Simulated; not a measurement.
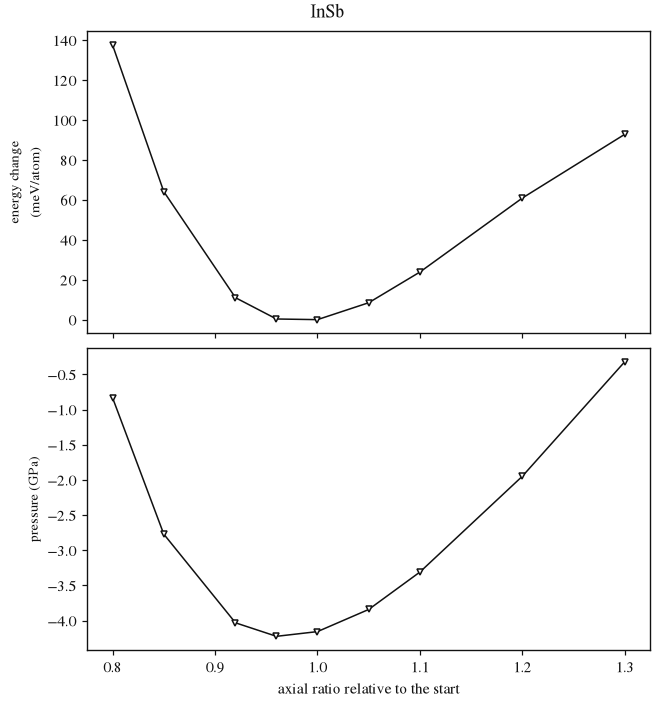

Plotted: energy change and pressure against relative axial ratio for InSb, space group I-4m2 (No. 119).

Starting cell:
```yaml
crystal:
  lattice:
    - [-2.94474, 2.94474, 1.63638]
    - [2.94474, -2.94474, 1.63638]
    - [2.94474, 2.94474, -1.63638]
  atoms:
    - { symbol: In, position: [0.25000, 0.75000, 0.50000] }
    - { symbol: Sb, position: [0.00000, 0.00000, 0.00000] }
```

Method: deformation of a crystal at fixed volume, lengths along the axis scaled against those across it, fractional coordinates fixed, by plane-wave density functional theory with PAW datasets, free energies less that of the undisturbed cell, pressure positive in compression; scalar-relativistic. Level: LDA, no spin polarisation.

- wave cutoff: 420 eV
- k mesh: 22×22×22
- occupations: Gaussian
- smearing width: 0.15 eV
- k shift: (0, 0, 0) (mesh steps)
- start: as given
- path: tetragonal
- axis direction: (0, 0, 1) (Cartesian unit vector)

### Where does the curve of the energy change have its lowest point?

The lowest computed point is at relative axial ratio 1.00 (0 meV/atom), in a single well.

### Read off the course of the pressure.

It goes from −0.832 GPa at relative axial ratio 0.80 to −0.319 GPa at 1.30, not monotonically, with a low of −4.224 GPa at 0.96.

Limits of the calculation: reference crystal is not relaxed; the atomic fractions, and in a volume scan the shape, are frozen while scaling, which makes layered, chain and framework solids too stiff.

Run times: 9 of the runs behind this (LDA single point; inputs of 2 atoms) took 50 to 58 s of wall time each (median 54 s), on one thread of AMD EPYC 7R43 (Zen 3). Launch command: `dft run input.yaml --threads 1 --pin off --max-ram 2560MiB --backend cpu --events-out ev --progress --plain --runs-dir out`. The hosts were shared with other jobs. The program was a development build.
